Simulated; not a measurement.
**Geometry relaxation of InTe**

- system: InTe (I4/mcm, 8 atoms in the cell)
- method: DFT, PBE, dispersion d3bj, plane waves, PAW

The structure derives from a Materials Project entry.

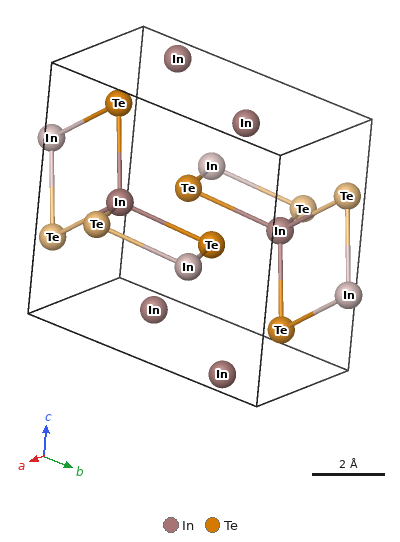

Figure 1. The structure as given in the input (ball-and-stick view of the cell of the calculation, seen slightly off an axis; neighbours outside the cell are drawn fainter).

## Input
```yaml
crystal:
  lattice:
    - [-4.30882493, 4.30882493, 3.60053975]
    - [4.30882493, -4.30882493, 3.60053975]
    - [4.30882493, 4.30882493, -3.60053975]
  atoms:
    - { symbol: In, position: [0.75, 0.75, 0.0], spin: 2.0 }
    - { symbol: In, position: [0.25, 0.25, 0.0] }
    - { symbol: In, position: [0.25, 0.75, 0.5] }
    - { symbol: In, position: [0.75, 0.25, 0.5] }
    - { symbol: Te, position: [0.67917624, 0.17917625, 0.85835249] }
    - { symbol: Te, position: [0.17917625, 0.32082375, 0.5] }
    - { symbol: Te, position: [0.82082376, 0.67917624, 0.5] }
    - { symbol: Te, position: [0.32082375, 0.82082376, 0.14164751] }
basis:
  ecutwfc: 420
kpoints:
  mp_grid: { grid: [6, 6, 6] }
hamiltonian:
  xc: pbe
  dispersion: d3bj
scf:
  occupations: { method: gaussian, width: 0.1 }
  max_iter: 60
output:
  forces: true
  eigenvalues: true
  stress: true
relax:
  adjacent_minimum: "off"
  f_tol: 0.02
  max_steps: 70
  cell: { stress_tol: 0.1 }
```

Command:
```bash
dft run input.yaml --threads 2 --pin off --max-ram 5120MiB --backend cpu --events-out ev --progress --plain --runs-dir out
```

## The program's output
```
Error: inconsistent input (magnetization.spin_polarized): false but per-atom `spin:`, `per_species`, `initial_magnetization`, `magnetic_field`, or `spin_locking` is set
```

## Outcome

| quantity | value |
| --- | --- |
| outcome | refused by the program |
| space group (tolerance 0.01 Å) | I4/mcm (140) |
| hardware | 2 threads of Arm Neoverse V1, 24 GiB of memory available, shared host |

This input holds a deliberate fault: a moment without spin polarisation (`magnetization` and `crystal.atoms[0].spin`). The program refused the input: “inconsistent input (magnetization.spin_polarized): false but per-atom `spin:`, `per_species`, `initial_magnetization`, `magnetic_field`, or `spin_locking` is set”

The run behind this (8 atoms in its input) lasted 0.02 s of wall time on 2 threads of Arm Neoverse V1. The machine was shared, so the time is rough. The program was a development build.
